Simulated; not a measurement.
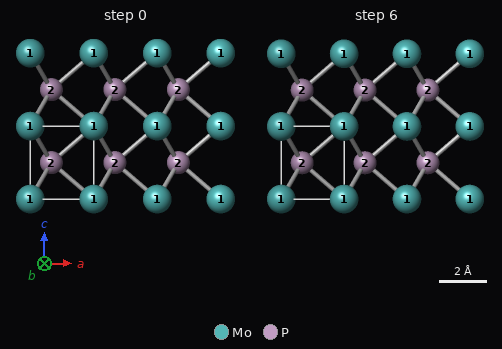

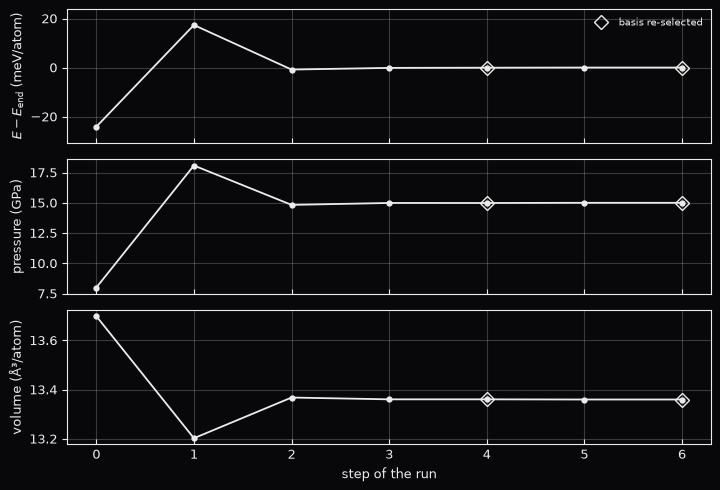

First and last geometry of a relaxation of solid MoP (set up in P-6m2), with the history of the run. The picture is a ball-and-stick view of the cell of the calculation, repeated 3 × 1 × 2 with one cell outlined, seen along the b axis.

Case: relaxed at 15 GPa.

Theory: DFT PBEsol, scalar-relativistic, plane waves, PAW. (plane-wave cutoff 420 eV; k-point mesh 18 × 18 × 14; occupations fermi dirac; smearing width 0.15 eV; target pressure 15 GPa; no spin polarisation; cell and atoms relaxed; force threshold 0.001 eV/Å; at most 60 steps)

What do the curves and the structures tell?

It converged. No atom moves by more than 0.005 Å relative to the cell. Cell: a = b 3.168 → 3.135 Å (−1.0 %), c 3.153 → 3.138 Å (−0.5 %). Volume −2.5 %. Some distances before and after: Mo1–P2 2.414 → 2.396 Å. The space group stays P-6m2 (No. 187). The energy rises by 24.1 meV per atom in 4 accepted moves (6 points after the start). With the target pressure of 15 GPa, the enthalpy E + pV changes by −7.6 meV per atom. All forces vanish by symmetry, so only the cell relaxes. The pressure goes from 8.00 to 15.00 GPa. At 2 points the geometry stayed and the basis and grid were re-selected for the new cell (energy shift of 0.1 meV per atom at most each time). Cost: 2.1 min on 1 thread of Intel(R) Xeon(R) Platinum 8259CL CPU @ 2.50GHz (Skylake/Cascade Lake) (shared host), peak memory 0.5 GiB.

| step | E − E(0), meV/atom | pressure, GPa | volume, Å³/atom | note |
| --- | --- | --- | --- | --- |
| 0 | 0.00 | 8.00 | 13.698 |  |
| 1 | 41.47 | 18.08 | 13.202 |  |
| 2 | 23.32 | 14.83 | 13.368 |  |
| 3 | 23.99 | 14.99 | 13.360 |  |
| 4 | 24.07 | 14.98 | 13.360 | same geometry, new basis |
| 5 | 24.13 | 15.00 | 13.360 |  |
| 6 | 24.13 | 15.00 | 13.360 | same geometry, new basis |
